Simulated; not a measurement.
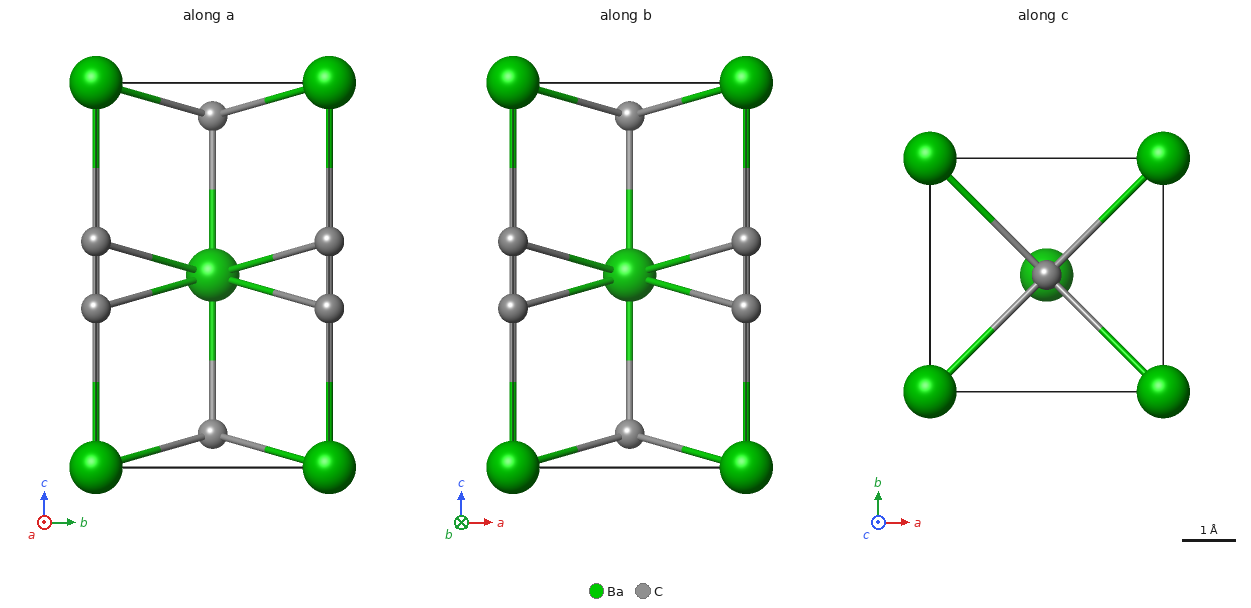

A ball-and-stick rendering, viewed along the a axis, along the b axis and along the c axis. One conventional unit cell is framed, with atoms on its boundary repeated.

Cell dimensions are a = 4.41 Å, b = 4.41 Å, c = 7.27 Å, α = 90.00°, β = 90.00°, γ = 90.00°.

The composition is BaC2.

### State the lattice type.

Body-centred tetragonal.

### What space-group symmetry does the structure have?

I4/mmm (No. 139), with Ba on 2a and C on 4e.

### In how many dimensions do the bonds extend?

The bonds build a three-dimensional framework.

The model was built from a structure listed in the Materials Project. Earlier steps of the study may have refined or changed the cell and positions. It was the input of a calculation with the program.

At this level of theory the cell isn't at rest (force components up to 0.7 eV/Å), so its distances can differ from those at equilibrium, the more so the softer the solid.

Run time: the r2SCAN single point behind this (3 atoms in its input) took 11 s of wall time on one thread (processor not recorded). The program was a development build.
